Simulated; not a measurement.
A series of calculations on InAg3

**1. A change**

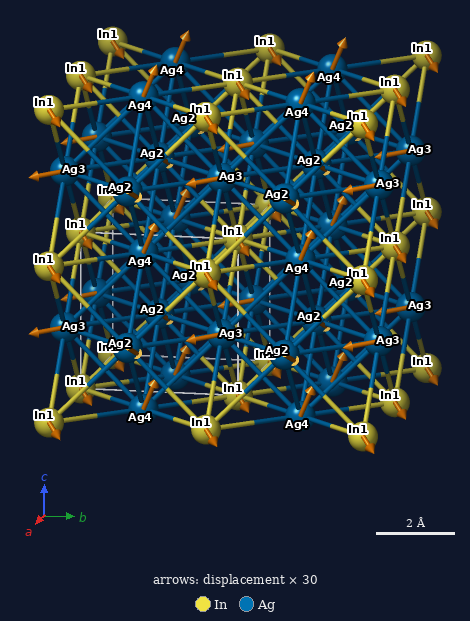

A symmetric starting cell of InAg₃. The orange arrows show how the atoms are displaced (without the part that the change of the cell carries along), magnified 30 times. Besides, the cell is strained by +16.6 % along [1 1 −1] and −1.4 % across it (volume +13.5 %). A ball-and-stick model of the cell of the calculation, repeated 2 × 2 × 2 with one cell outlined, seen slightly off an axis.

Computed with DFT PBE, scalar-relativistic, plane waves, PAW. Set-up: plane-wave cutoff 420 eV; k-point mesh 9 × 9 × 9; occupations gaussian; smearing width 0.1 eV; no spin polarisation.

Describe the displacements and the computed response.

Atoms are displaced by 0.03 Å relative to the cell: Ag4 0.03 Å roughly along [0 1 2], In1 0.02 Å along [1 1 −1]. No relaxation follows. The starting cell wasn't computed here and needn't be at equilibrium, so the pressure needn't be due to the change alone. The pressure is −0.9 GPa (not all of it need come from the change, since the unchanged cell can be under pressure at this level too). The principal stresses (compression positive) are −5.7 GPa along [1 1 −1] and 1.4 GPa across it. The largest forces, 0.28 eV/Å, act on Ag2, Ag3 and Ag4; on Ag2 it points along [2 −1 1]. The forces mostly point back along the displacements (cosine −0.89). Among the bonded contacts that change: Ag–In 2.930 → 2.885 to 3.260 Å, Ag–Ag 2.930 → 2.836 to 3.257 Å. The space group (tolerance 0.01 Å) goes from Pm-3m (No. 221) to R3 (No. 146).

**2. A change**

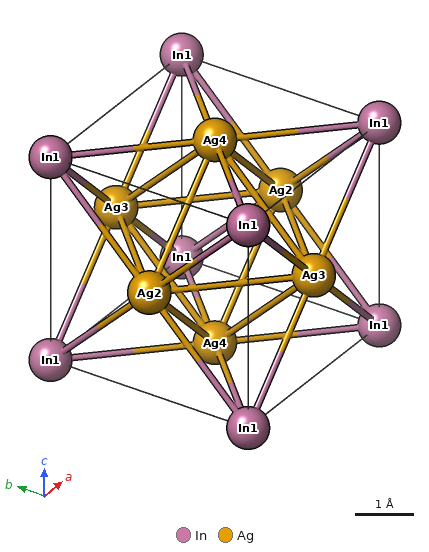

This is a symmetric starting cell of InAg₃. A ball-and-stick model of the cell of the calculation, seen from a free direction.

The calculation used an electronic-structure code, DFT PBE, scalar-relativistic, plane waves, PAW. Set-up: plane-wave cutoff 420 eV; k-point mesh 10 × 10 × 10; occupations gaussian; smearing width 0.1 eV; no spin polarisation.

Now this is done to it. All lengths are scaled by +1.3 % (volume +4.1 %), the atoms keeping their fractional coordinates. No relaxation follows. The starting cell wasn't computed here and needn't be at equilibrium, so the pressure needn't be due to the change alone.

### Predict the response.

The pressure is 2.1 GPa (not all of it need come from the change, since the unchanged cell can be under pressure at this level too). All forces vanish by symmetry. Among the bonded contacts that change: Ag–In 2.930 → 2.970 Å, Ag–Ag 2.930 → 2.970 Å. The space group stays Pm-3m (No. 221).

The changed structure in the same view:

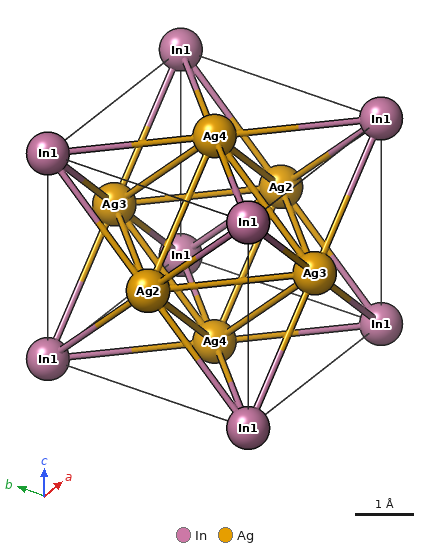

**3. Distortion**

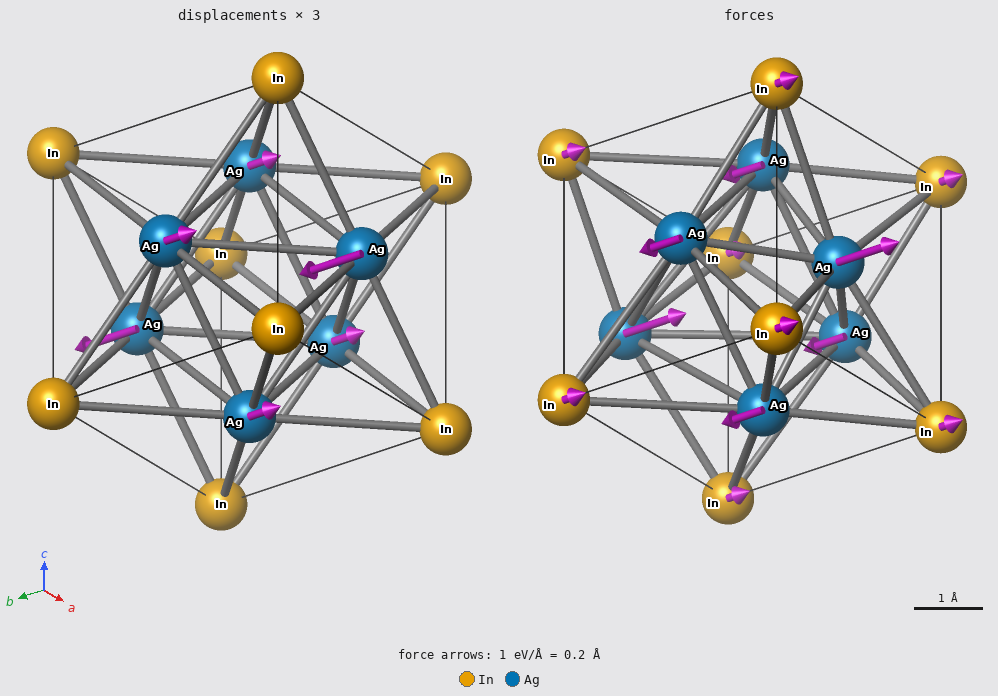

Left: a symmetric starting cell of InAg3, with purple arrows for the displacements applied to it (without the part that the change of the cell carries along). Right: the displaced structure with the computed forces. Besides, the cell is strained by −5.2 % along b and −2.2 % across it (volume −9.3 %). The picture is a ball-and-stick view of the cell of the calculation, seen from a free direction.

Level of theory: DFT PBE, scalar-relativistic, plane waves, PAW. Set-up: plane-wave cutoff 420 eV; k-point mesh 10 × 10 × 10; occupations gaussian; smearing width 0.1 eV; no spin polarisation.

Question: How do the forces relate to the distortion?

Answer: The Ag atoms are displaced by up to 0.39 Å (root mean square over those that move 0.27 Å) relative to the cell. No relaxation follows. The starting cell wasn't computed here and needn't be at equilibrium, so the pressure needn't be due to the change alone. The pressure is 36.6 GPa (not all of it need come from the change, since the unchanged cell can be under pressure at this level too). The principal stresses (compression positive) are 32.1 GPa along b and 38.8 GPa across it. The largest force is 5.7 eV/Å, on an Ag atom. The forces mostly point back along the displacements (cosine −0.96). Among the bonded contacts that change: Ag–Ag 2.930 → 2.454 to 3.253 Å, Ag–In 2.930 → 2.689 to 2.962 Å. The space group (tolerance 0.01 Å) goes from Pm-3m (No. 221) to P4mm (No. 99).

Cost: 3 timed runs behind this (PBE single point; inputs of 4 atoms) needed 12 to 64 s of wall time each, on one thread (processor not recorded). Launch command: `dft run input.yaml --threads 1 --pin off --max-ram 1331MiB --backend cpu --events-out ev --progress --plain --runs-dir out`. The program was a development build.
